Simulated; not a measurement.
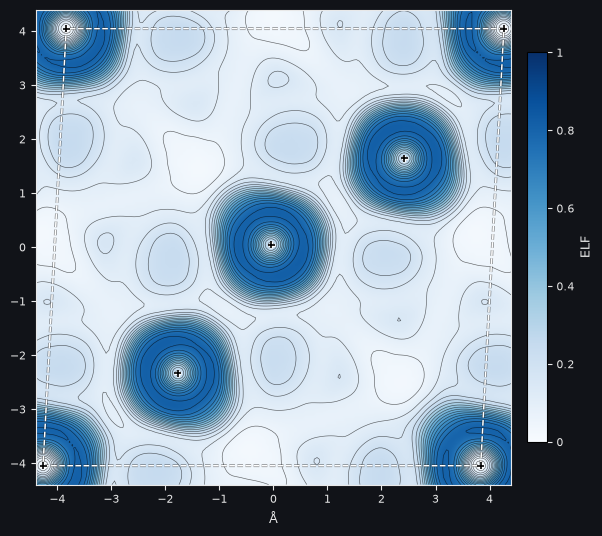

The electron localisation function on a plane through atoms (crosses mark nuclei in the plane).

All numbers below come from DFT PBE, scalar-relativistic, plane waves, PAW.

Candidates:
A. In₁₆NO₂₃ (cell charge −1, with a compensating background) (cell with a defect), a = 8.10 Å, b = 8.10 Å, c = 8.10 Å, α = 86.97°, β = 86.97°, γ = 86.97°. 
B. HfSiO₄, a = 6.65 Å, b = 6.65 Å, c = 6.01 Å, α = 90.00°, β = 90.00°, γ = 90.00°. Space group I4₁/amd.

Question: Which system is this?

Answer: Candidate A: In₁₆NO₂₃ on the (010) plane of the calculation cell, which holds N and O.

Of two timed runs behind this (inputs of 12 to 40 atoms), the shorter needed 93 s of wall time and the longer 1.9 min, on 2 to 4 threads of Arm Neoverse V1. The hosts were shared with other jobs. The program was a development build.
